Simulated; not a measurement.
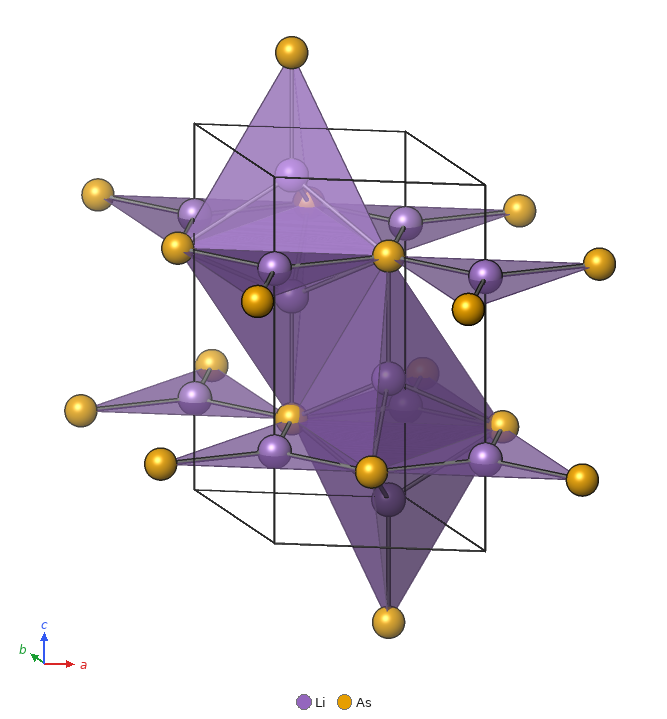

An orthographic polyhedral view of the structure, slightly off an axis. The frame is the conventional unit cell; atoms at its boundary are shown with their periodic copies. Some atoms of the next cells are drawn as well.

Li3As, space group P6_3/mmc (No. 194), a = 4.352 Å, b = 4.352 Å, c = 7.773 Å, α = 90.00°, β = 90.00°, γ = 120.00°. It goes back to a structure listed in the Materials Project. Earlier steps of the study may have refined or changed the cell and positions. A calculation with the program used it as input.

This one geometry was computed with an electronic-structure code (DFT, plane waves, PAW) at six levels of theory: dielectric-dependent PBE0 (fraction 1/eps_inf of PBE), PBE, LC-wPBE, PBE with spin-orbit coupling, LDA and PBE0. It was relaxed beforehand with r2SCAN.

> Which level gives the highest pressure at this volume, and what does that say about its equilibrium volume?

Highest: dielectric-dependent PBE0 (fraction 1/eps_inf of PBE) (0.0 GPa), PBE (0.3 GPa) and PBE with spin-orbit coupling (0.3 GPa), which points to the largest equilibrium volume. Lowest, with the smallest volume: LDA (-2.3 GPa). Levels within 0.5 GPa of each other can't be told apart.

> How does the band gap change with the level of theory?

PBE with spin-orbit coupling: a gap of 0.55 eV, indirect; LDA: a gap of 0.59 eV, indirect; PBE: a gap of 0.64 eV, indirect; dielectric-dependent PBE0 (fraction 1/eps_inf of PBE): a gap of 1.24 eV, indirect; PBE0: a gap of 1.79 eV, indirect; LC-wPBE: a gap of 5.06 eV, indirect.

> Collect the results in a table.

| level | cutoff (eV) | k-mesh of the run's cell | gap (eV) | pressure (GPa) |
| --- | --- | --- | --- | --- |
| dielectric-dependent PBE0 (fraction 1/eps_inf of PBE) | 420 | 6×6×2 | 1.24 | 0.0 |
| PBE | 420 | 12×12×4 | 0.64 | 0.3 |
| LC-wPBE | 420 | 6×6×2 | 5.06 | -1.2 |
| PBE with spin-orbit coupling | 420 | 12×12×4 | 0.55 | 0.3 |
| LDA | 420 | 12×12×4 | 0.59 | -2.3 |
| PBE0 | 420 | 6×6×2 | 1.79 | -0.3 |

Gaps are taken on the k-mesh, the band path or extra points of each run.

Timing: 6 timed runs behind this (inputs of 8 atoms) needed 11 s to 4.4 min of wall time each (median 54 s), on 2 threads of AMD EPYC 7R13 (Zen 3), plus one NVIDIA H100 GPU for 4 of the runs. For example: LDA single point, 11 s on 2 threads; PBE band structure, 14 s on 2 threads; PBE0 single point, 81 s on one NVIDIA H100 GPU, with 2 threads; LC-wPBE single point, 2.6 min on one NVIDIA H100 GPU, with 2 threads. This isn't a like-for-like benchmark. The hosts were shared with other jobs. The program was a development build.
